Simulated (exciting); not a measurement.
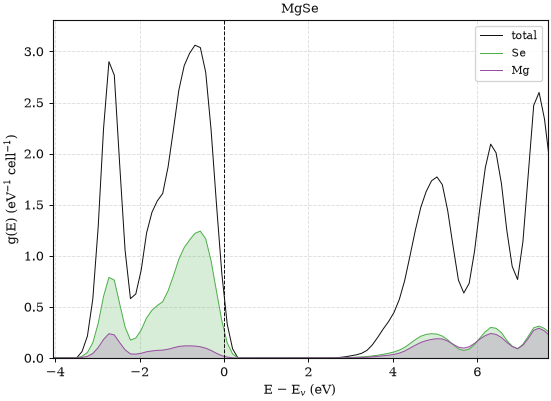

Density of states. Energies are counted from the top of the valence band. The partial curves are projected inside the muffin-tin spheres; the rest of the total lies in parts that aren't drawn and between the spheres.

System: zincblende MgSe, space group F-43m, 2 atoms in the primitive cell; cubic a = 5.938 Å.

exciting; PBE (libxc) with D2 dispersion, all-electron LAPW+lo, shipped species files, valence relativity iora*, no spin polarisation, no spin-orbit coupling, 8×8×8 k mesh in the self-consistent step, Fermi-Dirac smearing of 0.027 eV.

Q: Metal or insulator, going by the density of states?

A: There is a gap; over the k points computed it is 2.67 eV.

The density of states comes from the program's own step for it, whose mesh and broadening can differ from those of the self-consistent step. Spin-orbit coupling is left out, which matters for Se. LDA, GGA and most meta-GGA functionals understate gaps. The usual form of MgSe is rocksalt.

Time and hardware: the exciting run behind this (2 atoms in its input) took 4.3 min of wall time on one thread of Arm Neoverse N1. Command: `OMP_NUM_THREADS=1 exciting_smp`. The host was shared with other jobs.
